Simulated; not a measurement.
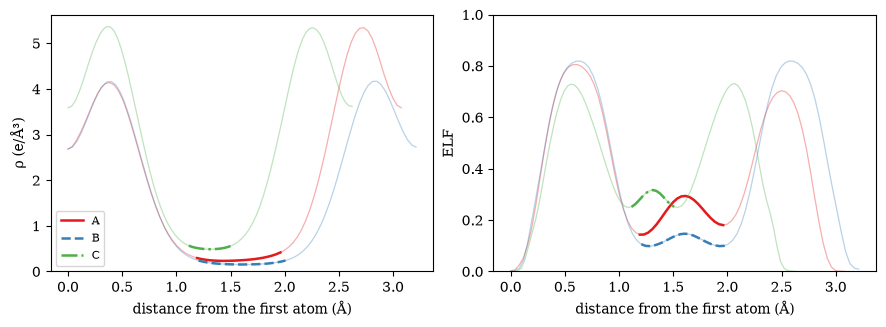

*ZrW2. Valence pseudo-density and ELF along straight lines between neighbouring atoms. Thin, pale parts lie inside the atomic spheres.*

Space group Fd-3m; changed on purpose from its base cell (volume × 0.91); computed pressure about 24 GPa in this cell.

Computed with DFT PBE, scalar-relativistic, plane waves, PAW.

The density is the valence pseudo-density of a PAW calculation; it isn't the true density close to the nuclei.

The calculation's input:

```
crystal:
  lattice:
    - [0.0, 3.7086033661, 3.7086033661]
    - [3.7086033661, 0.0, 3.7086033661]
    - [3.7086033661, 3.7086033661, 0.0]
  atoms:
    - { symbol: Zr, position: [0.0, 0.0, 0.0] }
    - { symbol: Zr, position: [0.25, 0.25, 0.25] }
    - { symbol: W, position: [0.625, 0.625, 0.625] }
    - { symbol: W, position: [0.125, 0.625, 0.625] }
    - { symbol: W, position: [0.625, 0.625, 0.125] }
    - { symbol: W, position: [0.625, 0.125, 0.625] }
basis:
  ecutwfc: 420
kpoints:
  mp_grid: { grid: [8, 8, 8] }
hamiltonian:
  xc: pbe
scf:
  occupations: { method: gaussian, width: 0.1 }
output:
  forces: true
  stress: true
  eigenvalues: true
  write_density: true
  write_potential: true
  elf: true
  volumetric_format: npy
```

Launched as:

```sh
dft run input.yaml --threads 1 --pin off --max-ram 2560MiB --backend cpu --events-out ev --progress --plain --runs-dir out
```

Below, planes, directions and counts refer to the conventional cell (a = 7.42 Å, b = 7.42 Å, c = 7.42 Å, α = 90.00°, β = 90.00°, γ = 90.00°).

Which curve belongs to which contact (W–W, Zr–W and Zr–Zr)? The first atom named is at distance zero.

Answer. Curve A: Zr–W (3.08 Å): ρ at the midpoint is about 0.24 e/Å³; the ELF is about 0.30 at the midpoint: no shared electron pair shows on this line. Curve B: Zr–Zr (3.21 Å): ρ is about 0.15 e/Å³ halfway; the ELF is about 0.15 at the midpoint (no shared electron pair shows on this line). Curve C: W–W (2.62 Å): the density is about 0.49 e/Å³ at the midpoint; the ELF is about 0.30 at the midpoint.

Cost: the PBE single point behind this (6 atoms in its input) took 10 s on one thread of Arm Neoverse V1. The host was shared with other jobs. The program was a development build.
